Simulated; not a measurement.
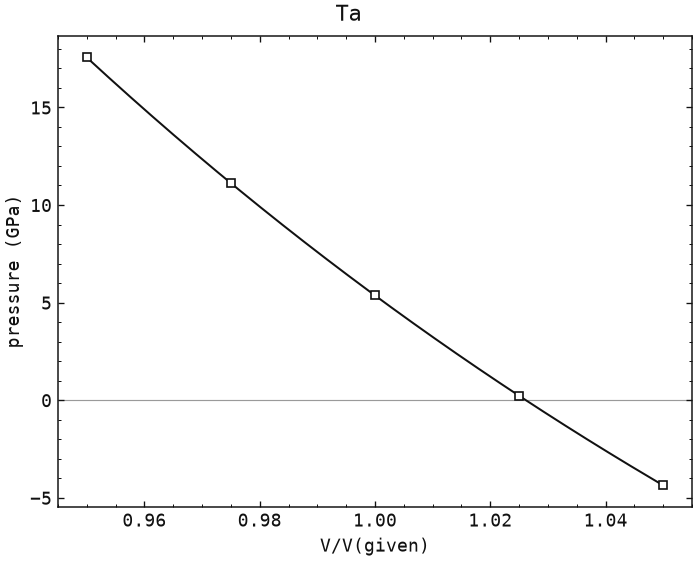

The figure shows the pressure against V/V(given) for Ta, space group Fm-3m (No. 225).

Cell as given: a = 2.950 Å, b = 2.950 Å, c = 2.950 Å, α = 60.00°, β = 60.00°, γ = 60.00°; 1 atom.

How it was computed, with an electronic-structure code: periodic Kohn-Sham DFT of a crystal at fixed atoms, scaled to the stated factor times the given cell; pressure positive in compression. Level: r2SCAN.

method frozen-core PAW; relativity scalar; k mesh 14×14×14; occupations Fermi–Dirac; smearing width 0.08 eV; wave cutoff 500 eV; PAW set soft_2.

V(given) is 18.15 Å³/atom.

The numbers behind the figure:

| V/V(given) | pressure (GPa) |
| --- | --- |
| 0.950 | 17.6 |
| 0.975 | 11.1 |
| 1.000 | 5.4 |
| 1.025 | 0.2 |
| 1.050 | −4.4 |

Note: PAW files made with PBE; no spin-orbit coupling on heavy atoms.

Cost: 5 timed runs behind this needed 5.1 to 19 s of wall time each (median 5.3 s), on one thread (processor not recorded). The program was a development build.
